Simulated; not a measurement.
System: AlGaAs₂, space group R3m (No. 160).

The given structure:
```
CELL_PARAMETERS angstrom
-4.01181 0.00000 0.00000
-2.00591 -3.47433 0.00000
0.00000 0.00000 19.65075
ATOMIC_POSITIONS crystal
Al 0.66667 0.66667 0.10363
Al 0.00000 0.00000 0.77030
Al 0.33333 0.33333 0.43697
Ga 0.66667 0.66667 0.60414
Ga 0.00000 0.00000 0.27081
Ga 0.33333 0.33333 0.93748
As 0.66667 0.66667 0.22880
As 0.00000 0.00000 0.89546
As 0.33333 0.33333 0.56213
As 0.66667 0.66667 0.72916
As 0.00000 0.00000 0.39583
As 0.33333 0.33333 0.06250
```

Computed with an electronic-structure code: rigid opening of a crystal across a plane by lengthening cell vector c along the normal, one cut a cell, unrelaxed, by plane-wave density functional theory with PAW datasets, free energies less that of the undisturbed cell; scalar-relativistic. Level: r2SCAN, no spin polarisation.

- wave cutoff: 500 eV
- k mesh: 8×8×2
- occupations: Gaussian
- smearing width: 0.05 eV
- k shift: (0, 0, 0) (mesh steps)
- start: relaxed
- height of the cut: 0 (fraction of cell vector c)

Predict the separation energy against opening. The opening takes the values 0.0, 0.5, 1.0, 2.0, 3.0, 6.0 Å.

The energy levels off at about 2980 mJ/m², the work of separating the two rigid halves, or 1490 mJ/m² for each new face on average. The separation energy rises from 0.0 mJ/m² at opening 0.0 Å to 2978.6 mJ/m² at 6.0 Å. The greatest sampled traction is 17 GPa. The opening at greatest traction is 0.5 Å.

```csv
opening (Å),separation energy (mJ/m²)
0.0,0.0
0.5,578.7
1.0,1415.8
2.0,2496.6
3.0,2871.8
6.0,2978.6
```

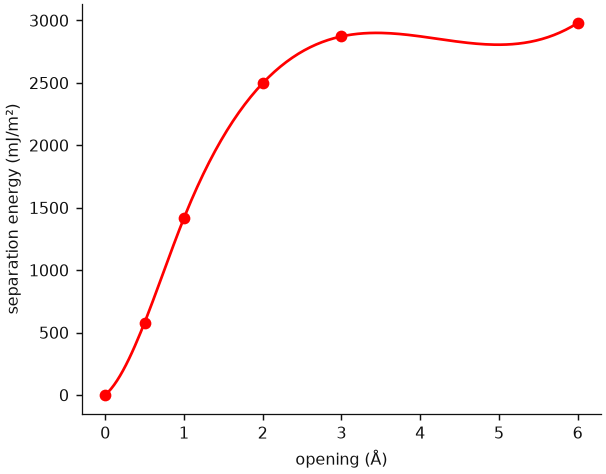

Note: gap closes along the scan on a mesh chosen for the insulator.

Timing: 6 of the runs behind this (r2SCAN single point; inputs of 12 atoms) took 23 to 54 s of wall time each (median 29 s), on 2 threads of Intel Xeon 6975P-C (Granite Rapids). Launch command: `dft run input.yaml --threads 2 --pin off --max-ram 5120MiB --backend cpu --events-out ev --progress --plain --runs-dir out`. The hosts were shared, so the times are rough. The program was a development build.
